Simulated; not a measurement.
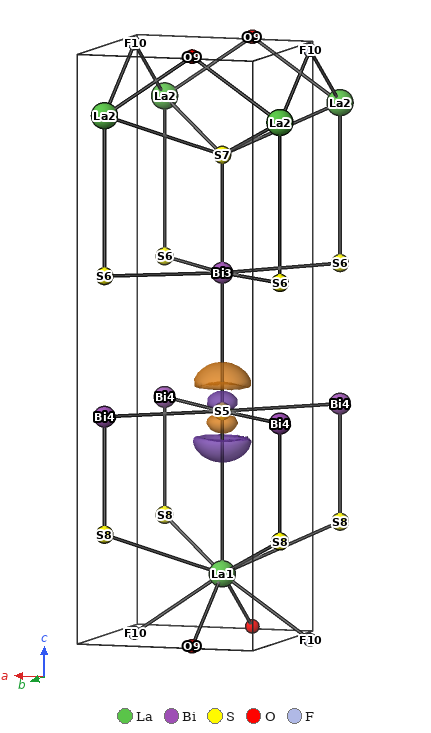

La$_{2}$Bi$_{2}$S$_{4}$OF: one atom of the 10-atom cell (and its periodic copies) was moved a little. Density after less density before, orange at +0.06 and purple at −0.06 e/Å³, seen at an oblique angle; cell a = 4.11 Å, b = 4.11 Å, c = 13.15 Å, α = 90.00°, β = 90.00°, γ = 90.00°. The lobes lie largely inside the PAW sphere, where the density is a smoothed one.

Space group P-4m2. The cell comes from a database of computed structures, not from a measurement.

All numbers below come from an electronic-structure code, DFT PBE, scalar-relativistic, plane waves, PAW.

Which atom moved, and which way?

S5 moved towards the orange lobe, upwards in the picture. In the run the shift was 0.05 Å along [0 0 1] in the axes of the cell drawn.

What restoring force does the calculation give for this move?

The force on it changes by 0.13 eV/Å along the move, against it: a stiffness of about 2.5 eV/Å² for this sublattice shift.

Run times: 78 s (moved atom) and 68 s (base cell), on 2 threads of Arm Neoverse N1, with other jobs on the host.
